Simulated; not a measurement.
# HfO2: what the fields show

```
Hf O
1.0
     0.00000    3.57682    0.00000
     0.00000    0.00000    5.20267
     3.57682    0.00000    0.00000
Hf O
2 4
Direct
  0.50000 0.25000 0.49936
  0.00000 0.75000 0.99936
  0.50000 0.44616 0.00010
  0.00000 0.55384 0.50010
  0.00000 0.05384 0.50699
  0.50000 0.94616 0.00699
```

Space group Pmn2₁; a cell that goes back to a database of computed crystals (as listed there, or changed since), not necessarily the ambient phase.

All numbers below come from DFT r2SCAN, scalar-relativistic, plane waves, PAW.

The density is the valence pseudo-density of a PAW calculation; it isn't the true density close to the nuclei.

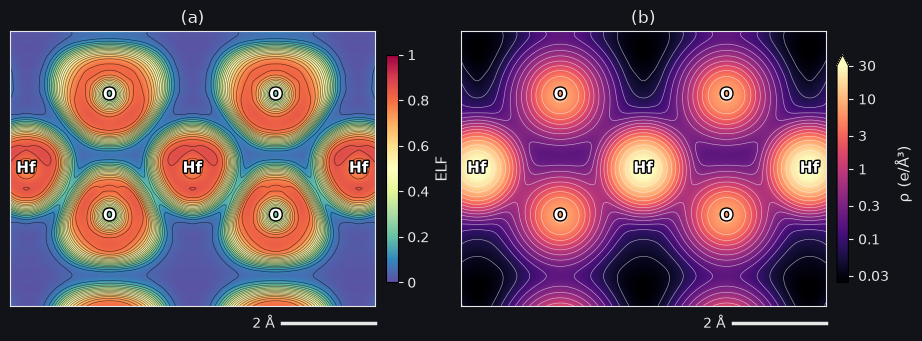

Figure 1. (a) ELF; (b) valence electron density on the (001) plane of the conventional cell.

**Interpret the plot.**

The plane passes through Hf and O nuclei.
Hf–O (2.06 Å): ρ at the midpoint is about 0.82 e/Å³; the ELF peaks at about 0.85 in the valence shell of O, 0.6 Å from its nucleus, and drops to about 0.20 between the two atoms; no localised pair shows between them.
Hf–O (2.39 Å): ρ at the midpoint is about 0.33 e/Å³; the ELF is about 0.10 at the midpoint (no shared electron pair shows on this line).
Between the atoms the lowest density in this plane is 0.02 e/Å³.
The features right at Hf lie inside the PAW spheres, where the map follows smoothed inner orbitals and isn't to be read closely.

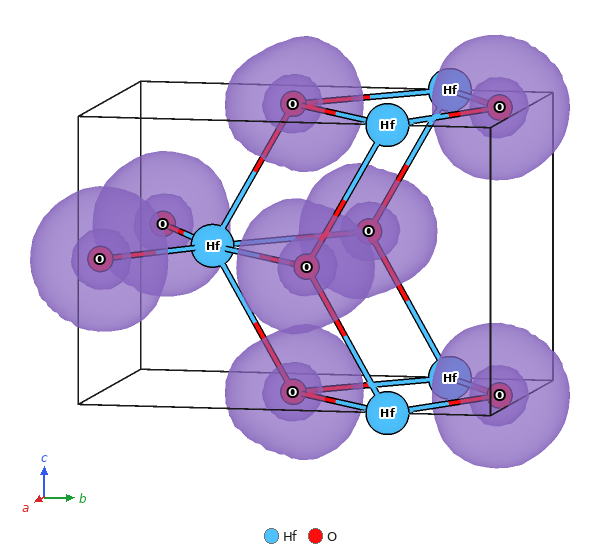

Figure 2. Isosurface of the ELF at 0.7 (purple), seen slightly off an axis. Only the valence region is drawn (cores and ρ < 0.01 e/Å³ removed). Sticks mark near contacts.

**Identify the bonds, lone pairs and shells in this picture.**

At this value the surface marks out four regions wrapped around O (the valence shell of each), counted in one cell of 6 atoms. Any copies at cell faces, edges or corners count once. Profiles from the grid: Hf–O (2.37 Å): the ELF is about 0.10 at the midpoint: no shared electron pair shows on this line.

**Does the calculation make it a metal, or give it a gap?**

It is gapped, with a Kohn–Sham gap of 5.3 eV at the computed k-points, an upper bound to the gap of this method.

The r2SCAN single point behind this (6 atoms in its input) took 17 s (wall time) on 2 threads of Intel Xeon Platinum 8375C (Ice Lake), with a peak memory of 0.63 GiB. Launch command: `dft run input.yaml --threads 2 --pin off --max-ram 5120MiB --backend cpu --events-out ev --progress --plain --runs-dir out`. The host was shared, so the time is rough. The program was a development build.
